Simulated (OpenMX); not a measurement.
**BN: 7 runs along one coordinate**

System: BN (2 atoms in the cell).
Method: Kohn-Sham DFT of a periodic cell, PBE, OpenMX 2013 PBE set, no spin polarisation (OpenMX 3.8.5).

The 7 runs differ only in the geometry, by an even scaling of the cell at fixed fractional positions. The structure derives from a Materials Project entry.

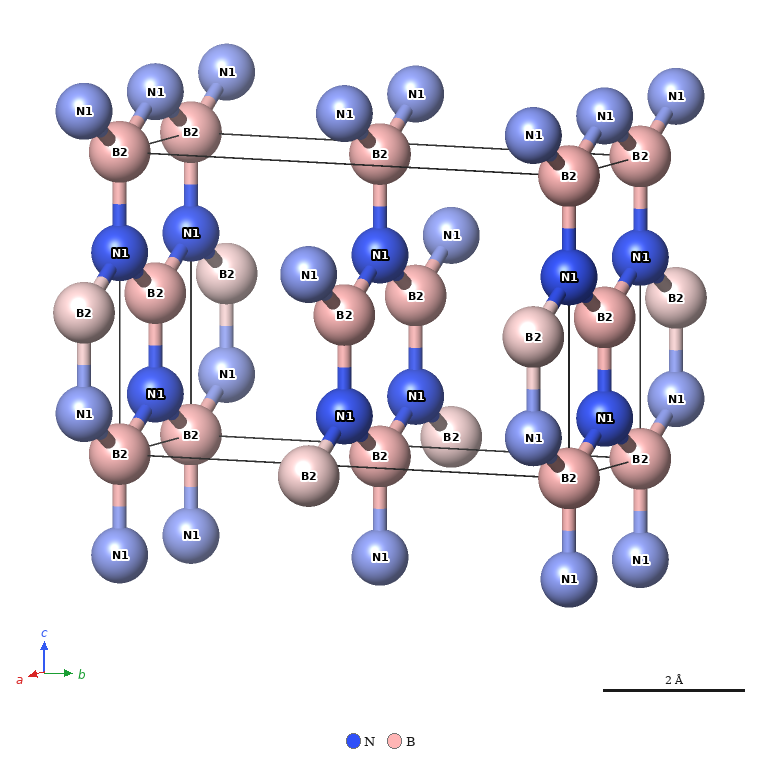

Figure 1. The structure of run 4 (ball-and-stick view of the cell 4 times as large as that of the calculation, set on its symmetry axes, seen slightly off an axis; neighbours outside the cell are drawn fainter; atoms are numbered from 1 in the order of the input).

### Input of run 4
```
System.CurrrentDirectory             ./
System.Name                          BN
DATA.PATH                            ./DFT_DATA13
level.of.stdout                      1
level.of.fileout                     0
Species.Number                       2
<Definition.of.Atomic.Species
  N   N6.0-s2p2d1            N_PBE13
  B   B7.0-s2p2d1            B_PBE13
Definition.of.Atomic.Species>

Atoms.Number                         2
Atoms.SpeciesAndCoordinates.Unit     FRAC
<Atoms.SpeciesAndCoordinates
    1  N     0.6666513400    0.6666513400    0.3333486600   2.500  2.500
    2  B     0.0000486500    0.0000486500    0.9999513500   1.500  1.500
Atoms.SpeciesAndCoordinates>

Atoms.UnitVectors.Unit               Ang
<Atoms.UnitVectors
     0.0000000000    3.4953158300    2.1660912400
     1.2516321000    0.0000000000    2.1660912400
     1.2516321000    3.4953158300    0.0000000000
Atoms.UnitVectors>

scf.XcType                           GGA-PBE
scf.SpinPolarization                 off
scf.ElectronicTemperature            580.226
scf.energycutoff                     400.0
scf.maxIter                          100
scf.EigenvalueSolver                 band
scf.Kgrid                            13 13 13
scf.Mixing.Type                      rmm-diisk
scf.Init.Mixing.Weight               0.05
scf.Min.Mixing.Weight                0.001
scf.Max.Mixing.Weight                0.3
scf.Mixing.History                   25
scf.Mixing.StartPulay                8
scf.criterion                        1.0e-8
scf.stress.tensor                    on
MD.Type                              nomd
```

Command:
```bash
openmx BN.dat -nt 1 > BN.std
```

Run 3 has the same physical settings and fractional positions; its lattice vectors (Å) are:
```
   0.000000    3.471857    2.151553
   1.243232    0.000000    2.151553
   1.243232    3.471857    0.000000
```

### Results, with one run withheld

```tsv
run	volume per atom (Å³)	free energy per atom, from the lowest run given (meV)	gap on the mesh (eV)
1	8.908	50.35	4.00
2	9.097	28.15	3.99
3	9.287	?	?
4	9.476	3.50	3.96
5	9.666	0.00	3.94
6	9.855	1.71	3.92
7	10.045	8.19	3.91
```

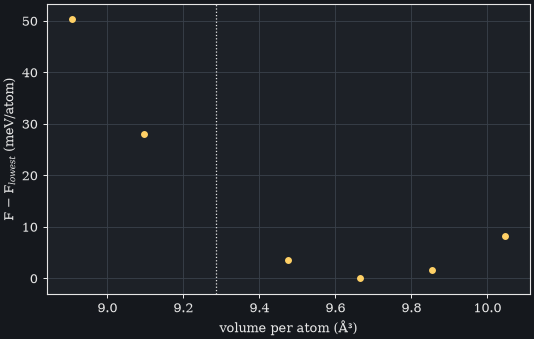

Figure 2. Free energy per atom of the runs given; the dotted line marks run 3.

What should run 3 give?

A cubic polynomial in V^(−2/3) (the Birch–Murnaghan form), fitted to the 6 runs given, misses them by under 0.01 meV per atom. With x = V^(−2/3) − 0.22304 Å⁻², it reads F = 2.9508 + 1935 x + 3.0965e+05 x² − 2.8477e+05 x³ (meV per atom). At run 3 it gives 12.67 meV per atom, and the run itself gives 12.72. The fit has its minimum at 9.696 Å³ per atom, where V d²F/dV² gives 222 GPa. Cell shape and fractional positions are held, so this is the stiffness under even scaling; the relaxed bulk modulus wasn't computed and can be far lower in a crystal of layers, chains or molecules like this one. The gap on the mesh goes, without turning, from 4.00 eV in run 1 to 3.91 eV in run 7; run 3 has 3.97 eV. These are gaps of this functional on this mesh, which can miss the band edges; they aren't the measured gap.

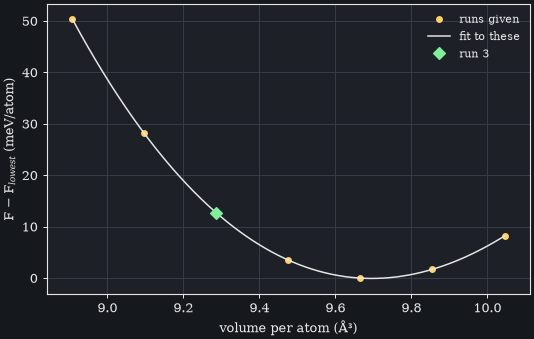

Figure 3. The fit and the withheld run.

### Some lines of the output (run 3)
```
[...]
  Cell_Volume =    125.340793950071 (Bohr^3)
        Total energy (Hartree) at MD = 1
   kloop=0
   kloop=1
   kloop=1098
```

Notes: With a small basis of atomic orbitals these values can differ much from converged plane-wave results.

Run times: 7 timed runs behind this (PBE single point; inputs of 2 atoms) took 71 to 81 s of wall time each (median 75 s), on one thread of Arm Neoverse V1. The hosts were shared with other jobs.
